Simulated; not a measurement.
# KSi$_{32}$ (cell charge +1, with a compensating background) (cell with a defect): what the fields show

Input

```
crystal:
  lattice:
    - [-5.4338342044, -5.4338342044, 5.4338342044]
    - [5.4338342044, -5.4338342044, -5.4338342044]
    - [5.4338342044, 5.4338342044, 5.4338342044]
  atoms:
    - { symbol: Si, position: [0.25, 0.75, 0.75] }
    - { symbol: Si, position: [0.0, 0.75, 0.0] }
    - { symbol: Si, position: [0.5, 0.5, 0.75] }
    - { symbol: Si, position: [0.25, 0.5, 0.0] }
    - { symbol: Si, position: [0.0, 0.5, 0.25] }
    - { symbol: Si, position: [0.75, 0.75, 0.25] }
    - { symbol: Si, position: [0.5, 0.75, 0.5] }
    - { symbol: Si, position: [0.0, 0.0, 0.75] }
    - { symbol: Si, position: [0.75, 0.25, 0.75] }
    - { symbol: Si, position: [0.5, 0.25, 0.0] }
    - { symbol: Si, position: [0.25, 0.25, 0.25] }
    - { symbol: Si, position: [0.0, 0.25, 0.5] }
    - { symbol: Si, position: [0.75, 0.5, 0.5] }
    - { symbol: Si, position: [0.75, 0.0, 0.0] }
    - { symbol: Si, position: [0.5, 0.0, 0.25] }
    - { symbol: Si, position: [0.25, 0.0, 0.5] }
    - { symbol: Si, position: [0.25, 0.75, 0.5] }
    - { symbol: Si, position: [0.0, 0.75, 0.75] }
    - { symbol: Si, position: [0.5, 0.5, 0.5] }
    - { symbol: Si, position: [0.25, 0.5, 0.75] }
    - { symbol: Si, position: [0.0, 0.5, 0.0] }
    - { symbol: Si, position: [0.75, 0.75, 0.0] }
    - { symbol: Si, position: [0.5, 0.75, 0.25] }
    - { symbol: Si, position: [0.0, 0.0, 0.5] }
    - { symbol: Si, position: [0.75, 0.25, 0.5] }
    - { symbol: Si, position: [0.5, 0.25, 0.75] }
    - { symbol: Si, position: [0.25, 0.25, 0.0] }
    - { symbol: Si, position: [0.0, 0.25, 0.25] }
    - { symbol: Si, position: [0.75, 0.5, 0.25] }
    - { symbol: Si, position: [0.75, 0.0, 0.75] }
    - { symbol: Si, position: [0.5, 0.0, 0.0] }
    - { symbol: Si, position: [0.25, 0.0, 0.25] }
    - { symbol: K, position: [0.0036714962, 0.0158743384, 0.0126860394] }
total_charge: 1
basis:
  ecutwfc: 420
  xc_grid: 2
kpoints:
  mp_grid: { grid: [2, 2, 2], shift: [0.5, 0.5, 0.5] }
hamiltonian:
  xc: pbesol
scf:
  occupations: { method: gaussian, width: 0.02 }
output:
  forces: true
  stress: false
  eigenvalues: true
  write_density: true
  write_potential: true
  elf: true
  volumetric_format: npy
relax:
  adjacent_minimum: "off"
  f_tol: 0.02
  max_steps: 60
```

Command:

```sh
dft run input.yaml --threads 8 --pin off --max-ram 20480MiB --backend cpu --events-out ev --progress --plain --runs-dir out
```

The fields are those of the relaxed geometry.

All numbers below come from an electronic-structure code, DFT PBEsol, scalar-relativistic, plane waves, PAW.

The density is the valence pseudo-density of a PAW calculation; it isn't the true density close to the nuclei.

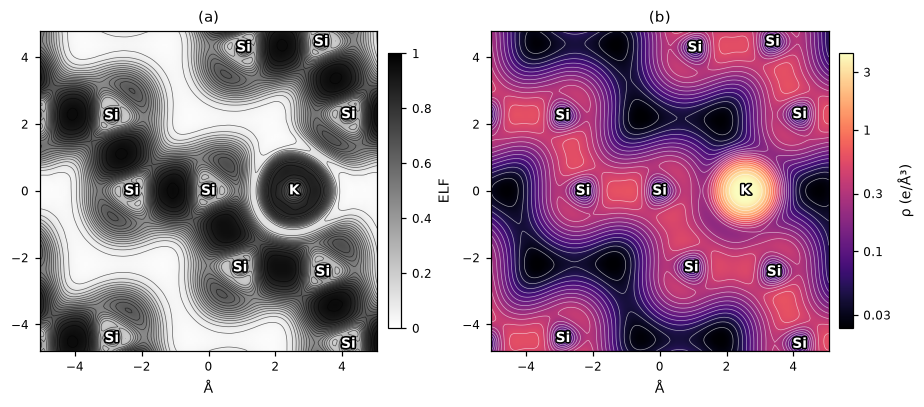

Figure 1. (a) ELF; (b) valence charge density (pseudo) on the (100) plane of the calculation cell.

> What does the map show?

Atoms in the plane: Si and K. Si–Si (2.29 Å): ρ at the midpoint is about 0.61 e/Å³; the ELF peaks at about 0.95 between the atoms. K–Si (2.57 Å): ρ is about 0.24 e/Å³ halfway; the ELF is about 0.15 at the midpoint; no localised pair shows between them. Si–Si (2.33 Å): ρ is about 0.57 e/Å³ halfway; the ELF peaks at about 0.95 between the atoms (a covalent bond). Si–Si (2.48 Å): ρ is about 0.48 e/Å³ halfway; the ELF peaks at about 0.95 between the atoms. K–Si (2.81 Å): ρ is about 0.2 e/Å³ halfway; the ELF peaks at about 0.70 in the valence shell of Si, 0.9 Å from its nucleus, and drops to about 0.10 between the two atoms. Between the atoms the lowest density in this plane is 0.02 e/Å³. The features right at K lie inside the PAW spheres, where the map follows smoothed inner orbitals and isn't to be read closely.

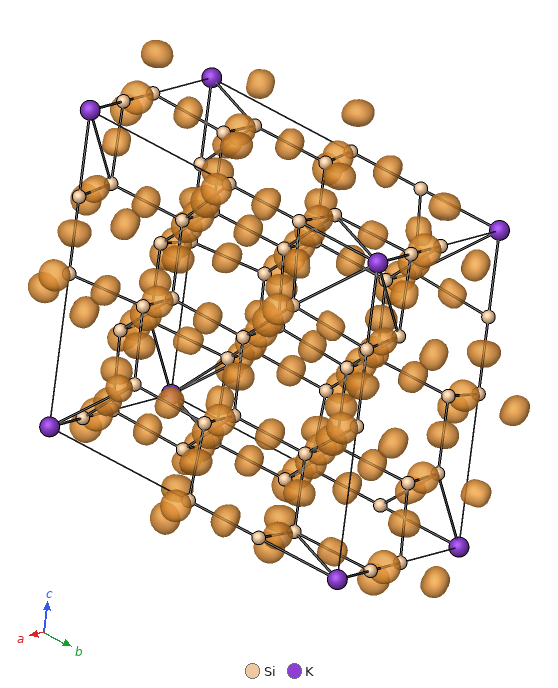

Figure 2. Isosurface of the electron localisation function at 0.9 (orange), seen slightly off an axis. Core shells and regions of very low density are left out. Sticks mark near contacts.

> What do the ELF domains correspond to?

The ELF exceeds this value in 64 regions between bonded Si–Si atoms (shared pairs), counted in one cell of 33 atoms. Regions shared between cells count once.

> Metal or insulator at this level of theory?

It is gapped, with a Kohn–Sham gap of 1.2 eV at the computed k-points (the band edges may lie off the mesh, which would make the gap smaller).

Timing: the PBEsol relaxation behind this (33 atoms in its input) took 11 s of wall time on 8 threads of AMD EPYC 9R45 (Zen 5), with a peak memory of 1.6 GiB. The host was shared with other jobs. The program was a development build.
